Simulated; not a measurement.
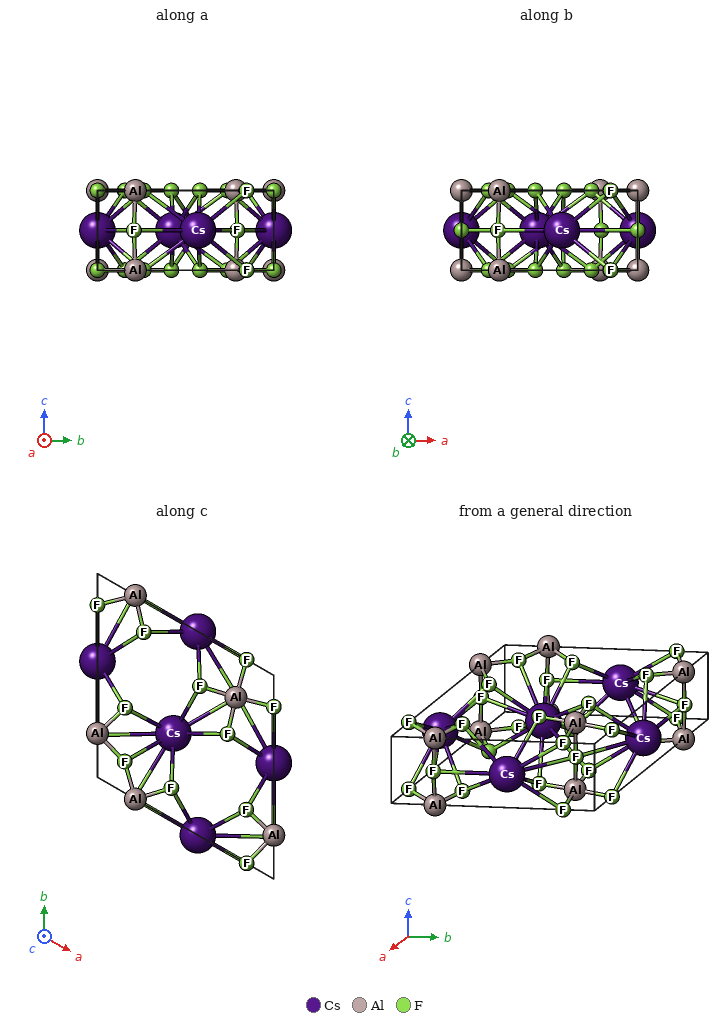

View along the a axis, along the b axis, along the c axis and from a general direction, drawn as a ball-and-stick model. One conventional unit cell is framed, with atoms on its boundary repeated.

Cell parameters: a = 9.50 Å, b = 9.50 Å, c = 3.71 Å, α = 90.00°, β = 90.00°, γ = 120.00°.

Pairs joined by sticks: Al–F up to 2.26 Å, Cs–F up to 3.91 Å (cut-off distances).

**What ratio of elements does the structure have?**

CsAlF4. The cell holds 3 Cs, 3 Al, 12 F, counting shared atoms by their share.

**Which atoms are bonded to Cs?**

13 F at about 3.1 to 3.5 Å.

**Is the bonded network molecular, chain-like, layered or three-dimensional?**

With all bonds counted the structure is a three-dimensional framework. Leaving out the bonds to Cs, what remains is AlF4 chains along [001].

The structure comes from a structure as deposited in the Crystallography Open Database. Earlier steps of the study may have refined or changed the cell and positions. It was run through an electronic-structure code as a DFT input.

The run behind this (18 atoms in its input) took 29 s of wall time on one thread of Intel Xeon Platinum 8488C (Sapphire Rapids). Command: `dft run input.yaml --threads 1 --pin off --max-ram 3072MiB --backend cpu --events-out ev --progress --plain --runs-dir out`. The host was shared with other jobs. The program was a development build.
